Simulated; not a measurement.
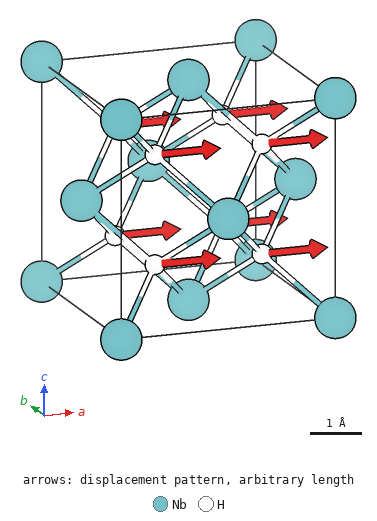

One vibrational mode of crystalline NbH2 at the zone centre. The red arrows are the displacements of the atoms (eigenvector over the root of the mass), of arbitrary overall length and sign. Style: ball-and-stick. Shown: the conventional cell (4 times the calculation's cell), slightly off an axis. Lengths and directions refer to the drawn axes.

All numbers below come from DFT PBEsol, scalar-relativistic, plane waves, PAW.

Input file:
```yaml
crystal:
  lattice:
    - [0.0, 2.2603198957, 2.2603198957]
    - [2.2603198957, 0.0, 2.2603198957]
    - [2.2603198957, 2.2603198957, 0.0]
  atoms:
    - { symbol: Nb, position: [0.0, 0.0, 0.0] }
    - { symbol: H, position: [0.25, 0.25, 0.25] }
    - { symbol: H, position: [0.75, 0.75, 0.75] }
basis:
  ecutwfc: 420
kpoints:
  mp_grid: { grid: [16, 16, 16] }
hamiltonian:
  xc: pbesol
scf:
  occupations: { method: fermi_dirac, width: 0.15 }
output:
  eigenvalues: true
phonons:
  method: dfpt
  eigenvectors: true
```

Command:
```bash
dft run input.yaml --threads 1 --pin off --max-ram 3072MiB --backend cpu --events-out ev --progress --plain --runs-dir out
```

The frequencies depend somewhat on the k-mesh and the smearing.

### Describe the mode and give its frequency.

This is the T₁u mode (triply degenerate; one member of the set is drawn) at 1112 cm⁻¹, the lowest optical level, infrared-active by symmetry. The Nb atoms hardly move; the H sublattice moves as a whole against them, along a; the kinetic energy is shared as H 98 %, Nb 2 %. In this calculation the crystal has no gap, so free carriers would screen its infrared response.

A run of the PBEsol phonon calculation behind this took 26 s (wall time) on one thread of Arm Neoverse V1, with a peak memory of 0.54 GiB. The host was shared, so the time is rough. The program was a development build.
